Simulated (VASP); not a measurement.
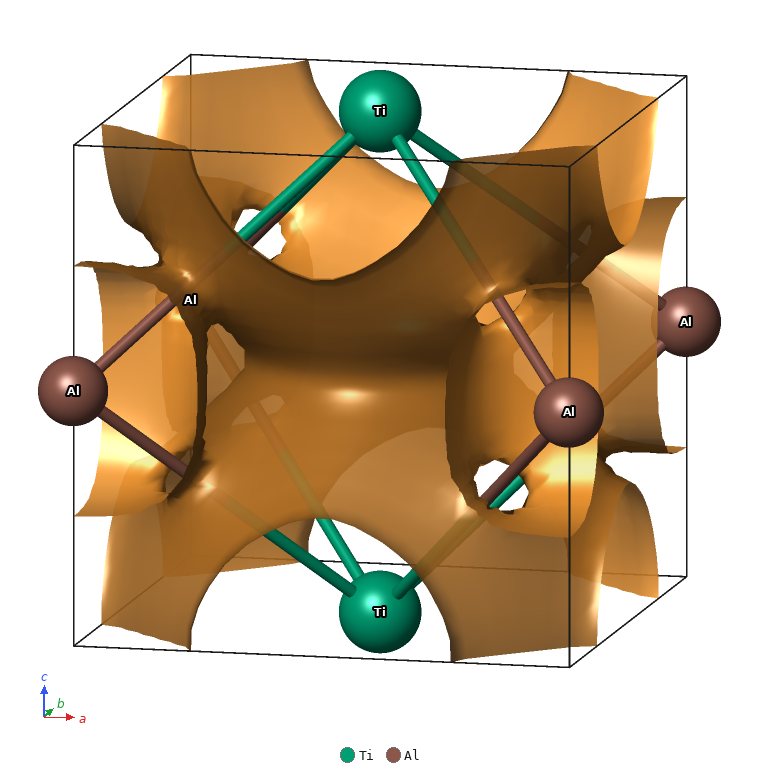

The picture shows: TiAl. Isosurface of the ELF at 0.55 (orange), seen slightly off an axis. Only the valence region is drawn (cores and ρ < 0.01 e/Å³ removed). Sticks mark near contacts.

Space group P4mm (the symbol depends on the tolerance); a structure from a database of computed crystals, not necessarily the ambient phase; changed on purpose from its base cell (atoms moved at random by about 0.05 A).

These are results of VASP 6.6.1, Kohn-Sham DFT of a periodic cell, PBE, VASP PAW PBE potentials, recommended, not measurements.

In a PAW calculation such maps are meaningful between the atoms, not at the nuclei.

Describe the localisation domains.

The ELF exceeds this value in one network that runs through the whole crystal, counted in one cell of 2 atoms. Regions shared between cells count once. Along the contacts the grid gives the following. Ti–Al (2.73 Å): the ELF is about 0.25 at the midpoint: no localised pair shows between them. Ti–Al (2.77 Å): the ELF is about 0.25 at the midpoint; no localised pair shows between them.

The PBE single point behind this (2 atoms in its input) took 28 s (wall time) on one MPI rank of Intel Xeon Platinum 8559C (Emerald Rapids). Command: `mpirun -np 1 vasp_std > vasp.out`. The host was shared with other jobs.
